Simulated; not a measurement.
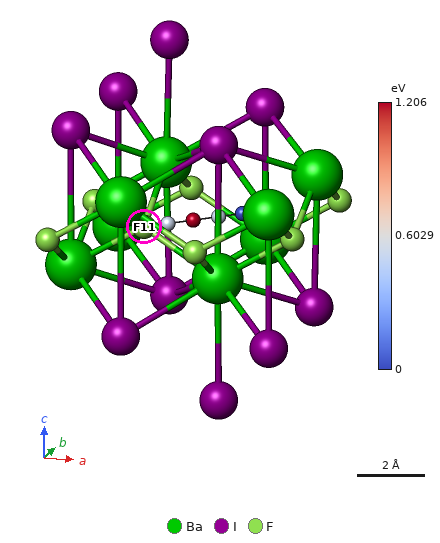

A search for the minimum-energy path of a defect cell of composition Ba$_{8}$I$_{8}$F$_{7}$ with an F vacancy (23 atoms in the cell) by the nudged elastic band. Images are numbered from 0 (start) to 4 (end). The start is drawn whole; smaller spheres mark the moving atoms (F) in the later images, joined by lines and coloured by the energy of the image relative to the start. Style: ball-and-stick. Shown: the atoms within 5.9 Å of the middle of the path, slightly off an axis. The moving atom is ringed, with any periodic copies. Bonds to atoms that aren't drawn are left out.

These are results of an electronic-structure code, DFT, PAW plane waves, PBE, not measurements. Set-up: plane-wave cutoff 420 eV; k-point mesh 2 × 2 × 2; Fermi-Dirac smearing 0.05 eV; 3 movable images; climbing image; force threshold 0.1 eV/Å; iteration limit 40.

Q: What moves, how far, and at what cost in energy?

A: It is a vacancy jump: a nearby atom moves into the empty site and leaves its own site empty. An F atom travels furthest, 3.34 Å from end to end, along [1 1 0], on a straight line. At the highest image its nearest neighbour (Ba) is 2.41 Å away, against 2.69 Å at the start, and the surrounding atoms stand up to 0.23 Å off the mean of their end positions. The two ends have nearly the same energy, and the highest point, image 2, lies 1.21 eV above the start. The band converged in 4 iterations. The largest component of the band force went from 1.7 to 0.038 eV/Å. The climbing image converged on the top of the path. Its curvatures weren't checked. The force threshold of 0.1 eV/Å is loose, so the barrier is approximate.

Limits of the set-up: the cell has an odd number of electrons but was run without spin polarisation; the k-point mesh may be coarse for a cell with partly filled bands; the periodic images lie only 8.0 Å apart, so the values are limited by the cell's size.

Cost: 4.3 min on 4 threads of Intel(R) Xeon(R) 6975P-C (Granite Rapids), with other jobs on the host, peak memory 4.1 GiB.
